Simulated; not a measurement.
Structure data:

```cif
data_structure
_symmetry_space_group_name_H-M 'P -3 m 1'
_symmetry_Int_Tables_number 164
_cell_length_a 3.5690
_cell_length_b 3.5690
_cell_length_c 5.1464
_cell_angle_alpha 90.000
_cell_angle_beta 90.000
_cell_angle_gamma 120.000
_cell_volume 56.77
loop_
_atom_site_label
_atom_site_type_symbol
_atom_site_symmetry_multiplicity
_atom_site_Wyckoff_symbol
_atom_site_fract_x
_atom_site_fract_y
_atom_site_fract_z
_atom_site_occupancy
Pt1 Pt 1 a 0.00000 0.00000 0.00000 1
S1 S 2 d 0.33333 0.66667 0.23676 1
```

### What does this file describe?

The solid is PtS2. The atoms follow space group P-3m1 (No. 164); the Bravais lattice is primitive hexagonal. Type of structure: cadmium iodide (CdI₂, 1T) type. It has 3 atoms to the cell (1 Pt, 2 S). The Pt atoms are each bonded to six S in a distorted octahedral arrangement at 2.39 Å. Each S atom is coordinated by three Pt in a trigonal pyramidal arrangement at 2.39 Å. The contacts within bonding distance build PtS2 layers parallel to (001).

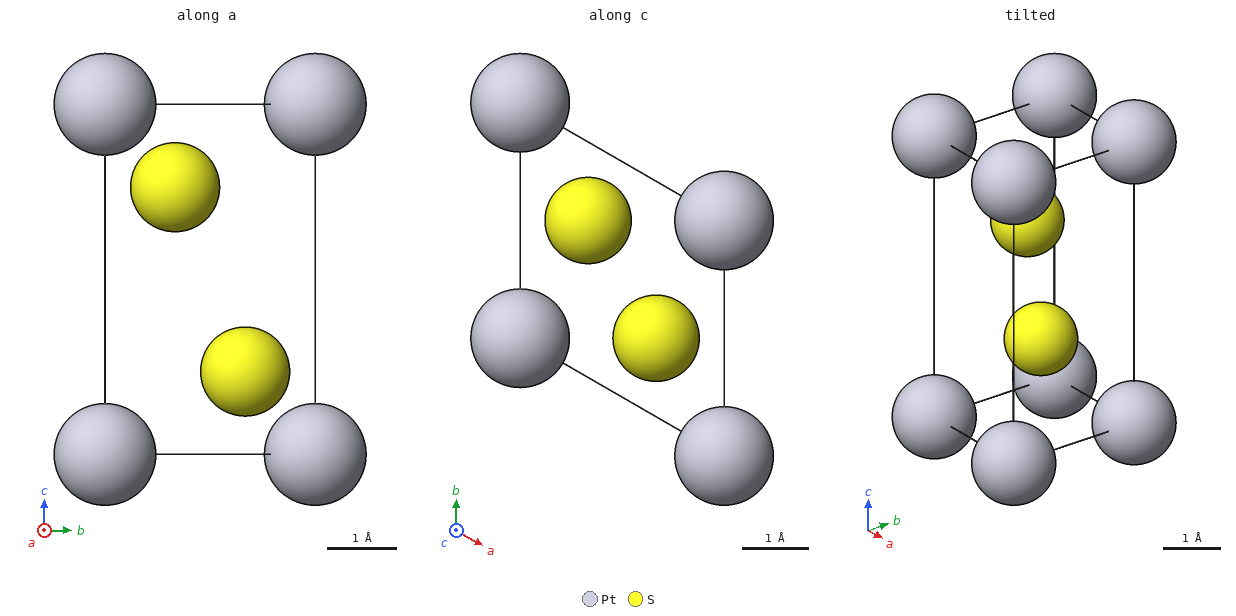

The structure above is drawn in spheres-only style and viewed along the a axis, along the c axis and slightly off an axis. The parallelepiped is the conventional unit cell. Colours: platinum light grey, sulfur yellow.

The structure was taken from a structure based on an entry of the Crystallography Open Database. The cell was then strained or its atoms displaced on purpose. An electronic-structure calculation with the program was run on it.

The PBE single point behind this (3 atoms in its input) took 7.7 s of wall time on 4 threads of Intel Xeon at 2.5 GHz (Skylake/Cascade Lake), with a peak memory of 0.42 GiB. Command: `dft run input.yaml --threads 4 --pin off --max-ram 5529MiB --backend cpu --events-out ev --progress --plain --runs-dir out`. The host was shared, so the time is rough. The program was a development build.
